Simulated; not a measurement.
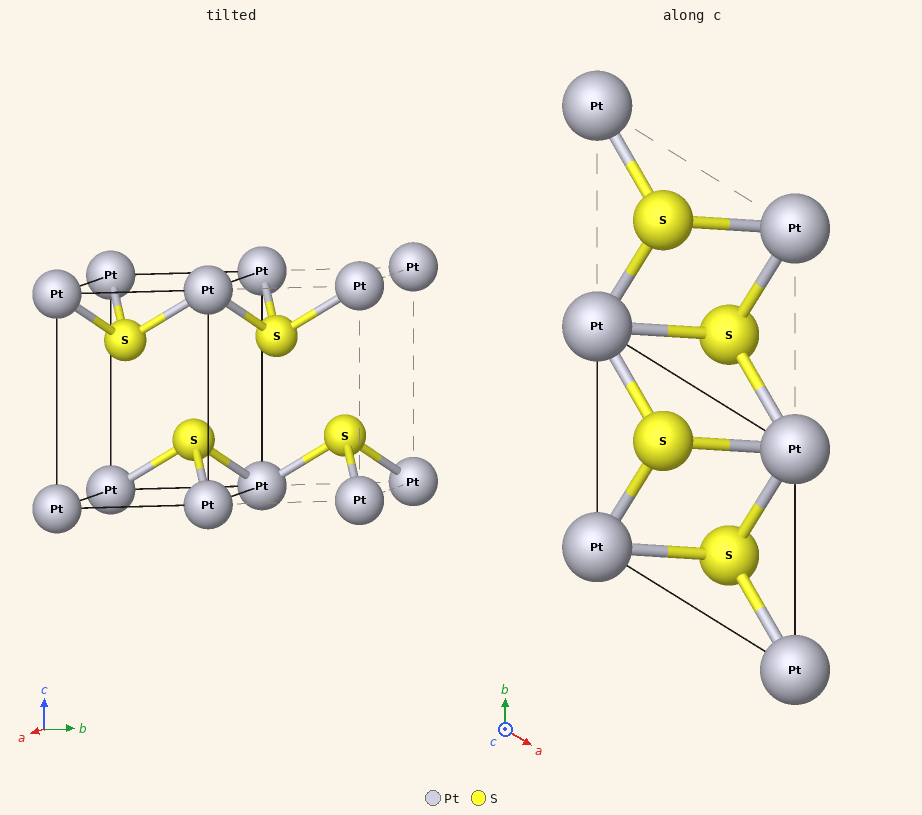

The structure above is drawn in ball-and-stick style and viewed slightly off an axis and along the c axis. The solid box is one simulation cell, and 1×2×1 cells are shown.

Full input:
```yaml
crystal:
  lattice:
    - [3.8089394365, 0.0, 0.0]
    - [-1.9044697182, 3.0685007567, 0.0]
    - [0.0, 0.0, 5.0388]
  atoms:
    - { symbol: Pt, position: [0.0, 0.0, 0.0] }
    - { symbol: S, position: [0.3333333333, 0.6666666667, 0.25] }
    - { symbol: S, position: [0.6666666667, 0.3333333333, 0.75] }
basis:
  ecutwfc: 420
kpoints:
  mp_grid: { grid: [12, 12, 8] }
hamiltonian:
  xc: pbe
scf:
  occupations: { method: gaussian, width: 0.05 }
output:
  forces: true
  stress: true
  eigenvalues: true
```
Run as:
```sh
dft run input.yaml --threads 1 --pin off --max-ram 2560MiB --backend cpu --events-out ev --progress --plain --runs-dir out
```

Level of theory and settings: unnamed code, DFT PBE, scalar-relativistic, plane waves, PAW, an energy cutoff of 420 eV, k-points on a 12×12×8 grid, Gaussian smearing of 0.05 eV, no spin polarisation.

**Metal or not?**

A semiconductor at this level, with a gap of 0.20 eV on the k-mesh (the true edges may lie between mesh points, so the gap can be somewhat smaller).

**What pressure does the cell stand under at this volume?**

The computed pressure is -6.9 GPa (stretched: it would shrink). The stress isn't hydrostatic: its largest component is 13.1 GPa in size.

The structure comes from a structure as deposited in the Crystallography Open Database. The cell was then strained or its atoms displaced on purpose. The program was used for an electronic-structure calculation on it.

At this level of theory the run's own cell isn't at rest (stretched, at -7 GPa and force components up to 1.0 eV/Å), so its distances can differ from those at equilibrium, the more so the softer the solid.

Timing: the PBE single point behind this (3 atoms in its input) took 13 s of wall time on one thread of AMD EPYC 7R43 (Zen 3), with a peak memory of 0.6 GiB. The host was shared, and the program was a development build.
